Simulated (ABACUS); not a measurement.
Electronic-structure run, with input and output: Ge

System: Ge (I4₁/amd, 2 atoms in the cell).
Method: Kohn-Sham DFT of a periodic cell, SOGGA, PseudoDojo NC SR 0.4.1 PBE standard, no spin polarisation (ABACUS 3.10.1).

The structure derives from a Materials Project entry. It belongs to a series of runs on one base structure; here: bands on the converged density.

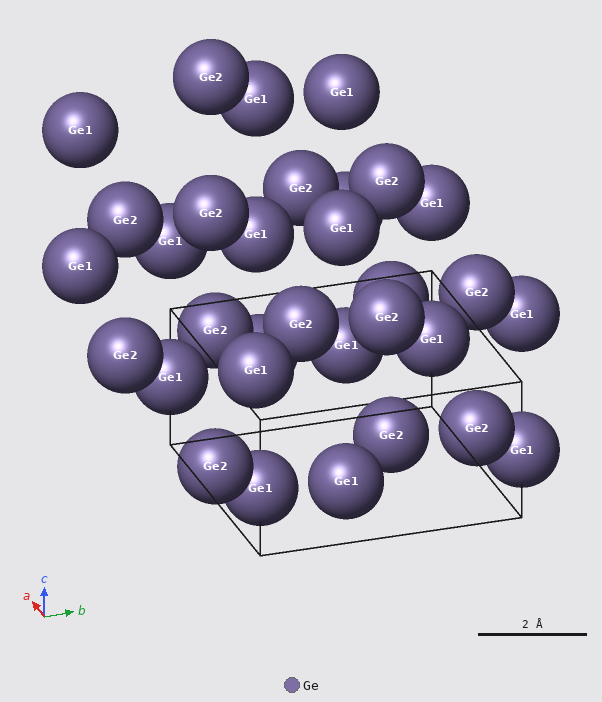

**Figure 1.** The structure as given in the input (spheres-only view of the cell 2 times as large as that of the calculation, set on its symmetry axes, repeated 2 × 1 × 2, seen at an oblique angle; atoms are numbered from 1 in the order of the input).

Input file:
```
INPUT_PARAMETERS
suffix              Ge
calculation         nscf
basis_type          pw
pseudo_dir          ./
symmetry            -1
dft_functional      GGA_X_SOGGA+GGA_C_PBE
ecutwfc             79.0
pseudo_rcut         7
nspin               1
nbands              24
ks_solver           dav
smearing_method     fd
smearing_sigma      0.00367493
scf_thr             1e-08
scf_nmax            100
mixing_type         broyden
mixing_beta         0.7
init_chg            file
pw_diag_thr         1e-07
out_band            1
kpar                4
```

File STRU:
```
ATOMIC_SPECIES
Ge 72.6300 Ge.upf

LATTICE_CONSTANT
1.8897261246

LATTICE_VECTORS
-2.5744897190 2.5744897190 1.3974126432
2.5744897190 -2.5744897190 1.3974126432
2.5744897190 2.5744897190 -1.3974126432

ATOMIC_POSITIONS
Direct

Ge
0.0
2
0.5000000000 0.5000000000 0.0000000000 1 1 1
0.2500000000 0.7500000000 0.5000000000 1 1 1
```

File KPT:
```
K_POINTS
11
Line
0.00000000 0.00000000 0.00000000 10 // G
0.00000000 0.00000000 0.50000000 10 // X
-0.50000000 0.50000000 0.50000000 10 // M
0.00000000 0.00000000 0.00000000 10 // G
0.32365581 0.32365581 -0.32365581 10 // Z
0.25000000 0.25000000 0.25000000 10 // P
0.00000000 0.50000000 0.00000000 10 // N
-0.32365581 0.67634419 0.32365581 10 // Z1
-0.50000000 0.50000000 0.50000000 1 // M
0.00000000 0.00000000 0.50000000 10 // X
0.25000000 0.25000000 0.25000000 1 // P
```

Command:
```bash
OMP_NUM_THREADS=1 mpirun -np 4 abacus > log
```

What the program printed:
```
ABACUS v3.10.1

               Atomic-orbital Based Ab-initio Computation at UStc

 ------------------------------------------------------------------------------------

 READING GENERAL INFORMATION
                           global_out_dir = OUT.Ge/
                           global_in_card = INPUT
                               pseudo_dir = ./
                              orbital_dir =
                                    DSIZE = 4
                                    GSIZE = 1

 READING UNITCELL INFORMATION
                                    ntype = 1
                  lattice constant (Bohr) = 1.88973
              lattice constant (Angstrom) = 1

 READING ATOM TYPE 1
                               atom label = Ge
                      L=0, number of zeta = 1
                      L=1, number of zeta = 1
                      L=2, number of zeta = 1
             number of atom for this type = 2

                        TOTAL ATOM NUMBER = 2
DIRECT COORDINATES
    atom                   x                   y                   z     mag                  vx                  vy                  vz
taud_Ge1            0.5000000000        0.5000000000        0.0000000000  0.0000        0.0000000000        0.0000000000        0.0000000000
taud_Ge2            0.2500000000        0.7500000000        0.5000000000  0.0000        0.0000000000        0.0000000000        0.0000000000

                          Volume (Bohr^3) = 250.014
                             Volume (A^3) = 37.0481

 Lattice vectors: (Cartesian coordinate: in unit of a_0)
             -2.57449            +2.57449            +1.39741
             +2.57449            -2.57449            +1.39741
             +2.57449            +2.57449            -1.39741
 Reciprocal vectors: (Cartesian coordinate: in unit of 2 pi/a_0)
                   +0           +0.194213           +0.357804
            +0.194213                  +0           +0.357804
            +0.194213           +0.194213                  +0
 The esolver type has been set to : ksdft_pw

                PAO radial cut off (Bohr) = 7

 Read in pseudopotential file is Ge.upf
                     pseudopotential type = NC
          exchange-correlation functional = PBE
                 nonlocal core correction = 1
                        valence electrons = 14
                                     lmax = 2
                           number of zeta = 3
                     number of projectors = 6
                           L of projector = 0
                           L of projector = 0
                           L of projector = 1
                           L of projector = 1
                           L of projector = 2
                           L of projector = 2
 XC functional updated to : GGA_X_SOGGA+GGA_C_PBE
          exchange-correlation functional = GGA_X_SOGGA+GGA_C_PBE
     initial pseudo atomic orbital number = 18

 SETUP THE ELECTRONS NUMBER
            electron number of element Ge = 14
      total electron number of element Ge = 28
            AUTOSET number of electrons:  = 28
                           occupied bands = 14
                                   NBANDS = 24
                                   NLOCAL = 18

%%%%%%%%%%%%%%%%%%%%%%%%%%%%%%%%%%%%%%%%%%%%%%%%%%%%%%%%%%%%%%%%%%%%%%%%%%%%%%%%%%%%%%%%%%%%%%%%%%%%%%%%%%
 Warning: the number of valence electrons in pseudopotential > 4 for Ge: [Ar] 3d10 4s2 4p2
 Pseudopotentials with additional electrons can yield (more) accurate outcomes, but may be less efficient.
 If you're confident that your chosen pseudopotential is appropriate, you can safely ignore this warning.
%%%%%%%%%%%%%%%%%%%%%%%%%%%%%%%%%%%%%%%%%%%%%%%%%%%%%%%%%%%%%%%%%%%%%%%%%%%%%%%%%%%%%%%%%%%%%%%%%%%%%%%%%%

 SETUP THE PLANE WAVE BASIS
 energy cutoff for charge/potential (unit:Ry) = 316
            fft grid for charge/potential = [ 45, 45, 45 ]
                        fft grid division = [ 1, 1, 1 ]
        big fft grid for charge/potential = [ 45, 45, 45 ]
                                     nbxx = 91125
                                     nrxx = 91125

 SETUP PLANE WAVES FOR CHARGE/POTENTIAL
                    number of plane waves = 23671
                         number of sticks = 905

 PARALLEL PW FOR CHARGE/POTENTIAL
     PROC   COLUMNS(POT)             PW
        1            905          23671
 --------------- sum -------------------
        1            905          23671
                            number of |g| = 1389
                                  max |g| = 28.5226
                                  min |g| = 0

----------- Double Check Mixing Parameters Begin ------------
mixing_type: broyden
mixing_beta: 0.7
mixing_gg0: 1
mixing_gg0_min: 0.1
mixing_ndim: 8
----------- Double Check Mixing Parameters End ------------

 SETUP K-POINTS
                                    nspin = 1
                                   nkstot = 92
K-POINTS DIRECT COORDINATES
 KPOINTS    DIRECT_X    DIRECT_Y    DIRECT_Z  WEIGHT
       1  0.00000000  0.00000000  0.00000000  1.0000
       2  0.00000000  0.00000000  0.05000000  1.0000
       3  0.00000000  0.00000000  0.10000000  1.0000
       4  0.00000000  0.00000000  0.15000000  1.0000
       5  0.00000000  0.00000000  0.20000000  1.0000
       6  0.00000000  0.00000000  0.25000000  1.0000
       7  0.00000000  0.00000000  0.30000000  1.0000
       8  0.00000000  0.00000000  0.35000000  1.0000
       9  0.00000000  0.00000000  0.40000000  1.0000
      10  0.00000000  0.00000000  0.45000000  1.0000
      11  0.00000000  0.00000000  0.50000000  1.0000
      12 -0.05000000  0.05000000  0.50000000  1.0000
      13 -0.10000000  0.10000000  0.50000000  1.0000
      14 -0.15000000  0.15000000  0.50000000  1.0000
      15 -0.20000000  0.20000000  0.50000000  1.0000
      16 -0.25000000  0.25000000  0.50000000  1.0000
      17 -0.30000000  0.30000000  0.50000000  1.0000
      18 -0.35000000  0.35000000  0.50000000  1.0000
      19 -0.40000000  0.40000000  0.50000000  1.0000
      20 -0.45000000  0.45000000  0.50000000  1.0000
      21 -0.50000000  0.50000000  0.50000000  1.0000
      22 -0.45000000  0.45000000  0.45000000  1.0000
      23 -0.40000000  0.40000000  0.40000000  1.0000
      24 -0.35000000  0.35000000  0.35000000  1.0000
      25 -0.30000000  0.30000000  0.30000000  1.0000
      26 -0.25000000  0.25000000  0.25000000  1.0000
      27 -0.20000000  0.20000000  0.20000000  1.0000
      28 -0.15000000  0.15000000  0.15000000  1.0000
      29 -0.10000000  0.10000000  0.10000000  1.0000
      30 -0.05000000  0.05000000  0.05000000  1.0000
[... 62 further k points ...]

           k-point number in this process = 23
       minimum distributed K point number = 23

[... K-POINTS CARTESIAN COORDINATES: 23 rows ...]

[... K-POINTS DIRECT COORDINATES: 23 rows ...]

 SETUP PLANE WAVES FOR WAVE FUNCTIONS
     energy cutoff for wavefunc (unit:Ry) = 79
              fft grid for wave functions = [ 45, 45, 45 ]
                    number of plane waves = 3629
                         number of sticks = 261

 PARALLEL PW FOR WAVE FUNCTIONS
     PROC   COLUMNS(POT)             PW
        1            261           3629
 --------------- sum -------------------
        1            261           3629

 SETUP NONLOCAL PSEUDOPOTENTIALS IN PLANE WAVE BASIS
 Ge non-local projectors:
 projector 1 L=0
 projector 2 L=0
 projector 3 L=1
 projector 4 L=1
 projector 5 L=2
 projector 6 L=2
      TOTAL NUMBER OF NONLOCAL PROJECTORS = 36

 Init Non-Local PseudoPotential table :
 Init Non-Local-Pseudopotential done.

                                     npwx = 2993

 Make real space PAO into reciprocal space.
       max mesh points in Pseudopotential = 701
     dq(describe PAO in reciprocal space) = 0.01
                                    max q = 1071

 number of pseudo atomic orbitals for Ge is 3
WARNING: norm of atomic wavefunction # 2 of atomic type Ge is 0.999918, renormalized
WARNING: norm of atomic wavefunction # 3 of atomic type Ge is 0.995229, renormalized

 -------------------------------------------
 NONSELF-CONSISTENT
 -------------------------------------------
                                 init_chg = file
 try to read charge from file
 Read in the charge density: OUT.Ge//Ge-CHARGE-DENSITY.restart

 PW ALGORITHM --------------- ION=   1  ELEC=   1--------------------------------
 k(1/92) Iter steps (avg)=11 threshold=1e-07
 k(2/92) Iter steps (avg)=12 threshold=1e-07
 k(3/92) Iter steps (avg)=12 threshold=1e-07
 k(4/92) Iter steps (avg)=13 threshold=1e-07
 k(5/92) Iter steps (avg)=13 threshold=1e-07
 k(6/92) Iter steps (avg)=12 threshold=1e-07
 k(7/92) Iter steps (avg)=14 threshold=1e-07
 k(8/92) Iter steps (avg)=11 threshold=1e-07
 k(9/92) Iter steps (avg)=11 threshold=1e-07
 k(10/92) Iter steps (avg)=13 threshold=1e-07
 k(11/92) Iter steps (avg)=12 threshold=1e-07
 k(12/92) Iter steps (avg)=13 threshold=1e-07
 k(13/92) Iter steps (avg)=13 threshold=1e-07
 k(14/92) Iter steps (avg)=13 threshold=1e-07
 k(15/92) Iter steps (avg)=17 threshold=1e-07
 k(16/92) Iter steps (avg)=18 threshold=1e-07
 k(17/92) Iter steps (avg)=12 threshold=1e-07
 k(18/92) Iter steps (avg)=11 threshold=1e-07
 k(19/92) Iter steps (avg)=16 threshold=1e-07
 k(20/92) Iter steps (avg)=12 threshold=1e-07
 k(21/92) Iter steps (avg)=16 threshold=1e-07
 k(22/92) Iter steps (avg)=31 threshold=1e-07
 k(23/92) Iter steps (avg)=15 threshold=1e-07
[... levels at 23 k points of this process ...]

 Density error is 0.00000000000
                          Error Threshold = 1.00000000000e-07
----------------------------------------------------------
     Energy           Rydberg                 eV
----------------------------------------------------------
 E_KohnSham     -356.1898825021      -4846.2119719792
 E_KS(sigma->0) -356.1897599144      -4846.2103040882
 E_Harris       -356.1898825021      -4846.2119719792
 E_band         -14.0429759488       -191.0644897812
 E_one_elec     -135.9361814447      -1849.5066320099
 E_Hartree      89.8253234377        1222.1362234453
 E_xc           -85.9959102141       -1170.0343836081
 E_Ewald        -224.0828691056      -3048.8038440245
 E_entropy(-TS) -0.0002451754        -0.0033357820
 E_descf        0.0000000000         0.0000000000
 E_exx          0.0000000000         0.0000000000
 E_Fermi        0.8686011560         11.8179250114
----------------------------------------------------------

 charge density convergence is achieved
 final etot is -4846.2119720 eV
 EFERMI = 11.817925011 eV

 STATE ENERGY(eV) AND OCCUPATIONS    NSPIN == 1
 1/23 kpoint (Cartesian) = 0.0000 0.0000 0.0000 (2979 pws)
       1       -12.3282      0.0217391
       2       -12.2835      0.0217391
       3       -12.2558      0.0217391
       4       -12.2515      0.0217391
       5       -12.1460      0.0217391
       6       -12.1460      0.0217391
       7       -12.1396      0.0217391
       8       -12.1396      0.0217391
       9       -12.0785      0.0217391
      10       -12.0090      0.0217391
      11       -1.04265      0.0217391
      12        8.27670      0.0217391
      13        9.93703      0.0217391
      14        9.93703      0.0217391
      15        15.3771    2.64420e-33
      16        19.9246    8.38011e-73
      17        19.9246    8.38011e-73
      18        20.4900    1.03001e-77
      19        20.7047    1.40628e-79
      20        23.7406        0.00000
      21        24.7002        0.00000
      22        25.9226        0.00000
      23        26.8480        0.00000
      24        26.8480        0.00000

 2/23 kpoint (Cartesian) = 0.0097107 0.0097107 0.0000 (2979 pws)
       1       -12.3269      0.0217391
       2       -12.2837      0.0217391
       3       -12.2546      0.0217391
       4       -12.2523      0.0217391
       5       -12.1466      0.0217391
       6       -12.1453      0.0217391
       7       -12.1392      0.0217391
       8       -12.1391      0.0217391
       9       -12.0793      0.0217391
      10       -12.0105      0.0217391
      11       -1.01495      0.0217391
      12        7.96529      0.0217391
      13        9.96742      0.0217391
      14        10.1787      0.0217391
      15        15.5260    1.34704e-34
      16        19.5090    3.41605e-69
      17        19.7576    2.36730e-71
      18        20.6706    2.77674e-79
      19        20.6748    2.55743e-79
      20        23.9527        0.00000
      21        24.7046        0.00000
      22        25.7183        0.00000
      23        26.9328        0.00000
      24        26.9989        0.00000

 3/23 kpoint (Cartesian) = 0.019421 0.019421 0.0000 (2979 pws)
       1       -12.3229      0.0217391
       2       -12.2845      0.0217391
       3       -12.2548      0.0217391
       4       -12.2509      0.0217391
       5       -12.1483      0.0217391
       6       -12.1432      0.0217391
       7       -12.1382      0.0217391
       8       -12.1376      0.0217391
       9       -12.0817      0.0217391
      10       -12.0147      0.0217391
      11      -0.931862      0.0217391
      12        7.31089      0.0217391
      13        10.0585      0.0217391
      14        10.6333      0.0217391
      15        15.9629    2.16027e-38
      16        18.7806    7.24727e-63
      17        19.3157    1.63214e-67
      18        20.5912    1.35988e-78
      19        20.7712    3.71575e-80
      20        24.5216        0.00000
      21        24.6549        0.00000
      22        25.3582        0.00000
      23        27.1810        0.00000
      24        27.3134        0.00000

 4/23 kpoint (Cartesian) = 0.029132 0.029132 0.0000 (2993 pws)
       1       -12.3163      0.0217391
       2       -12.2856      0.0217391
       3       -12.2583      0.0217391
       4       -12.2449      0.0217391
       5       -12.1513      0.0217391
       6       -12.1402      0.0217391
       7       -12.1366      0.0217391
       8       -12.1351      0.0217391
       9       -12.0857      0.0217391
      10       -12.0215      0.0217391
      11      -0.793411      0.0217391
      12        6.55582      0.0217391
      13        10.2100      0.0217391
      14        11.0879      0.0217391
      15        16.6580    1.98191e-44
      16        17.9772    6.89220e-56
      17        18.7113    2.89812e-62
      18        20.4696    1.54728e-77
      19        20.7154    1.13466e-79
      20        24.5125        0.00000
      21        25.0030        0.00000
      22        25.3081        0.00000
      23        27.5766        0.00000
      24        27.9048        0.00000

 5/23 kpoint (Cartesian) = 0.038843 0.038843 0.0000 (2969 pws)
       1       -12.3073      0.0217391
       2       -12.2869      0.0217391
       3       -12.2627      0.0217391
       4       -12.2368      0.0217391
       5       -12.1558      0.0217391
       6       -12.1365      0.0217391
       7       -12.1349      0.0217391
       8       -12.1318      0.0217391
       9       -12.0911      0.0217391
      10       -12.0304      0.0217391
      11      -0.599654      0.0217391
      12        5.77852      0.0217391
      13        10.4213      0.0217391
      14        11.5082      0.0216949
      15        17.1601    8.62492e-49
      16        17.5660    2.56909e-52
      17        18.0325    2.27962e-56
      18        20.3291    2.56913e-76
      19        20.5762    1.83428e-78
      20        24.3225        0.00000
      21        24.6851        0.00000
      22        26.2031        0.00000
      23        28.1001        0.00000
      24        28.5859        0.00000

 6/23 kpoint (Cartesian) = 0.048553 0.048553 0.0000 (2963 pws)
       1       -12.2961      0.0217391
       2       -12.2881      0.0217391
       3       -12.2675      0.0217391
       4       -12.2270      0.0217391
       5       -12.1619      0.0217391
       6       -12.1336      0.0217391
       7       -12.1326      0.0217391
       8       -12.1275      0.0217391
       9       -12.0977      0.0217391
      10       -12.0408      0.0217391
      11      -0.350705      0.0217391
      12        5.01065      0.0217391
      13        10.6919      0.0217391
      14        11.9082     0.00306698
      15        16.3567    8.19962e-42
      16        17.3317    2.78805e-50
      17        18.6393    1.22208e-61
      18        20.1876    4.35888e-75
      19        20.4072    5.39602e-77
      20        24.1294        0.00000
      21        24.4136        0.00000
      22        27.1497        0.00000
      23        28.7326        0.00000
      24        29.2029        0.00000

[... levels at 17 further k points ...]

 --------------------------------------------
 !FINAL_ETOT_IS -4846.211971979244 eV
 --------------------------------------------

 Output bands in file: OUT.Ge/BANDS_1.dat
```

Standard output:
```
ABACUS v3.10.1

               Atomic-orbital Based Ab-initio Computation at UStc

 dft_functional readin is: GGA_X_SOGGA+GGA_C_PBE
 dft_functional in pseudopot file is: PBE
 Please make sure this is what you need

%%%%%%%%%%%%%%%%%%%%%%%%%%%%%%%%%%%%%%%%%%%%%%%%%%%%%%%%%%%%%%%%%%%%%%%%%%%%%%%%%%%%%%%%%%%%%%%%%%%%%%%%%
 Warning: the number of valence electrons in pseudopotential > 4 for Ge: [Ar] 3d10 4s2 4p2
 Pseudopotentials with additional electrons can yield (more) accurate outcomes, but may be less efficient.
 If you're confident that your chosen pseudopotential is appropriate, you can safely ignore this warning.
%%%%%%%%%%%%%%%%%%%%%%%%%%%%%%%%%%%%%%%%%%%%%%%%%%%%%%%%%%%%%%%%%%%%%%%%%%%%%%%%%%%%%%%%%%%%%%%%%%%%%%%%%

 UNIFORM GRID DIM        : 45 * 45 * 45
 UNIFORM GRID DIM(BIG)   : 45 * 45 * 45
func,idGGA_X_SOGGA 150
func,idGGA_C_PBE 130
 ---------------------------------------------------------
 ---------------------------------------------------------
 SPIN    KPOINTS         PROCESSORS  THREADS
 1       92              4           4
 ---------------------------------------------------------
 Use plane wave basis
 ---------------------------------------------------------
 ELEMENT NATOM       XC
 Ge      2
 ---------------------------------------------------------
 Initial plane wave basis and FFT box
 ---------------------------------------------------------
 -------------------------------------------
 NONSELF-CONSISTENT :
 -------------------------------------------
 START CHARGE      : file
 ITER       ETOT/eV          EDIFF/eV         DRHO     TIME/s
 DA1     -4.84621197e+03   0.00000000e+00   0.0000e+00  10.28
```

Key numbers:

- outcome: converged
- space group (tolerance 0.01 Å): I4₁/amd (141)
- electrons treated: 28
- Fermi energy of the self-consistent step: 12.304 eV
- hardware: 4 threads of Intel Xeon (Granite Rapids), 12 GiB of memory available, shared host
- wall time: 11 s (CPU time 42 s)
- peak memory: 0.4 GiB
